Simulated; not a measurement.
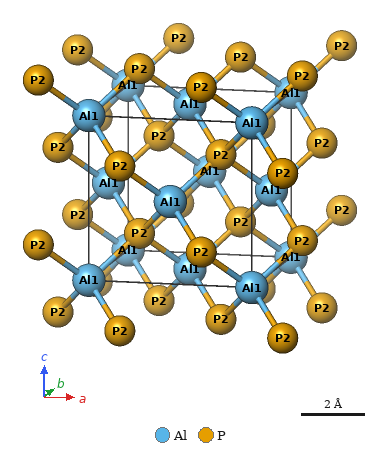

Solid AlP (set up in F-43m), before the relaxation. The picture is a ball-and-stick view of the conventional cell (4 times the calculation's cell), seen slightly off an axis. Lengths and directions refer to the drawn axes.

Case: relaxed at 11 GPa.

Level of theory: DFT PBEsol, scalar-relativistic, plane waves, PAW.

Input file:
```yaml
crystal:
  lattice:
    - [0.0, 2.6884865596, 2.6884865596]
    - [2.6884865596, 0.0, 2.6884865596]
    - [2.6884865596, 2.6884865596, 0.0]
  atoms:
    - { symbol: Al, position: [0.0, 0.0, 0.0] }
    - { symbol: P, position: [0.75, 0.75, 0.75] }
basis:
  ecutwfc: 420
kpoints:
  mp_grid: { grid: [10, 10, 10] }
hamiltonian:
  xc: pbesol
scf:
  occupations: { method: fixed }
output:
  forces: true
  stress: true
  eigenvalues: true
relax:
  adjacent_minimum: "off"
  f_tol: 0.001
  max_steps: 60
  cell: { stress_tol: 0.02, p_target: 11.0 }
```

Launched with:
```bash
dft run input.yaml --threads 1 --pin off --max-ram 3072MiB --backend cpu --events-out ev --progress --plain --runs-dir out
```

What does the optimiser find from here?

Answer. The atoms keep their places relative to the cell (all moves are under 0.005 Å). Cell: a = b = c 5.377 → 5.287 Å (−1.7 %). Volume −5.0 %. Among the contacts that change: Al1–P2 2.328 → 2.289 Å. The space group stays F-43m (No. 216). Over 3 accepted moves (4 points after the start) the energy rises by 94.6 meV per cell of the calculation. With the target pressure of 11 GPa, the enthalpy E + pV changes by −37.7 meV per cell of the calculation. All forces vanish by symmetry, so only the cell relaxes. Pressure: 5.00 GPa at the start and 10.98 GPa at the end. The SCF was repeated once at an unchanged geometry on a basis and grid sized afresh for the cell, which shifted the energy by 0.3 meV per cell of the calculation at most.

History of the run:

| step | E − E(0), meV/atom | pressure, GPa | volume, Å³/atom | note |
| --- | --- | --- | --- | --- |
| 0 | 0.00 | 5.00 | 19.432 |  |
| 1 | 39.83 | 10.24 | 18.580 |  |
| 2 | 47.64 | 11.05 | 18.462 |  |
| 3 | 47.11 | 11.00 | 18.469 |  |
| 4 | 47.29 | 10.98 | 18.469 | same geometry, new basis |

The end point in the same view:

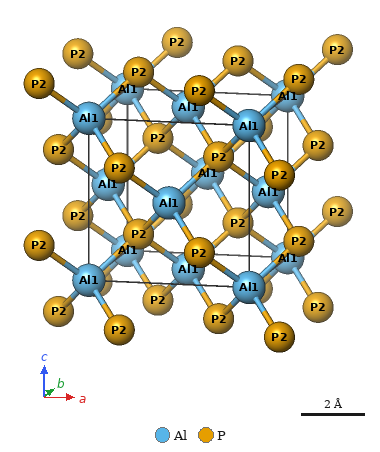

Run time: the PBEsol cell relaxation behind this (2 atoms in its input) needed 25 s (wall time) on one thread of AMD EPYC (Zen 3), with a peak memory of 0.33 GiB. The host was shared with other jobs. The program was a development build.
